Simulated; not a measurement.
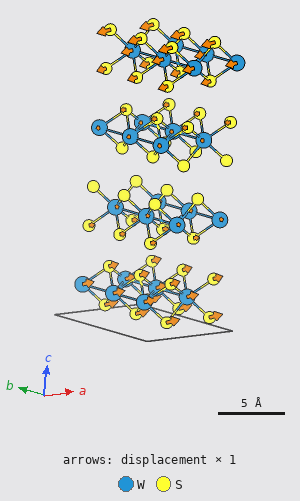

A relaxation of crystalline WS$_{2}$ (set up in P1). The starting structure is drawn; orange arrows show the displacements, at their true length.

A ball-and-stick model of the 2 × 3 repeat of the cell, outlined in the plane, without the vacuum, seen from a free direction.

Case: cell sheared at random, sigma 0.06, atoms nudged by 0.01 Å; relaxed back.

Computed with DFT PBEsol, scalar-relativistic, plane waves, PAW.

The input:
```yaml
crystal:
  lattice:
    - [3.4356658329, 0.0322567409, 0.1765305282]
    - [-1.6898977594, 2.4389416836, -0.0806101239]
    - [1.9412508554, 0.0972040501, 34.8326468679]
  atoms:
    - { symbol: W, position: [0.6642172003, 0.3351234995, 0.4082578738] }
    - { symbol: W, position: [0.667332586, 0.3374986981, 0.7751595484] }
    - { symbol: W, position: [0.3345897299, 0.6649373769, 0.2252353129] }
    - { symbol: W, position: [0.3328565866, 0.6704876511, 0.5914260632] }
    - { symbol: S, position: [0.6692056774, 0.3351843415, 0.1798675137] }
    - { symbol: S, position: [0.6670133627, 0.3318537491, 0.5467883438] }
    - { symbol: S, position: [0.3299263686, 0.6631489592, 0.3625418961] }
    - { symbol: S, position: [0.3295294494, 0.6650783241, 0.729970604] }
    - { symbol: S, position: [0.6657889294, 0.3303706001, 0.2700185118] }
    - { symbol: S, position: [0.6646824423, 0.3314042579, 0.6364592159] }
    - { symbol: S, position: [0.3381969778, 0.6695895331, 0.4537567535] }
    - { symbol: S, position: [0.3366606896, 0.6653230096, 0.8205183628] }
basis:
  ecutwfc: 420
kpoints:
  mp_grid: { grid: [12, 12, 1] }
hamiltonian:
  xc: pbesol
scf:
  occupations: { method: gaussian, width: 0.05 }
output:
  forces: true
  stress: true
  eigenvalues: true
relax:
  adjacent_minimum: "off"
  f_tol: 0.01
  max_steps: 80
```

Launched with:
```bash
dft run input.yaml --threads 2 --pin off --max-ram 5120MiB --backend cpu --events-out ev --progress --plain --runs-dir out
```

Question: What happened in the run?

Answer: The atom that moves furthest relative to the structure's centre is S12 (1.24 Å within the plane). By element the largest moves are S 1.24 Å, W 1.03 Å. The lattice vectors keep their values. Some distances before and after: W1–S11 2.627 → 2.443 Å, W2–S12 2.615 → 2.443 Å, W3–S5 2.604 → 2.443 Å, W1–S7 2.577 → 2.426 Å. Among the angles between lasting bonds that change: W4–S6–W4 80.6° → 77.3°, W4–S10–W4 81.7° → 78.8°, W2–S12–W2 80.1° → 77.3°. Within 0.06 Å the space group is P-1 at the start and P-1 at the end; at a tighter tolerance it can be lower. After 12 geometry steps the energy has fallen by 113 meV per atom. Largest force component: 2.2 eV/Å at the start, 0.0018 eV/Å at the end. The forces were under the threshold at step 6 (counted from 0), but the run went on from there. Cost: 20 min on 2 threads of Arm Neoverse V1, on a shared host, peak memory 1.4 GiB.

Limits of the set-up: without a dispersion correction the spacing of layers or molecules that only dispersion holds together is unreliable.
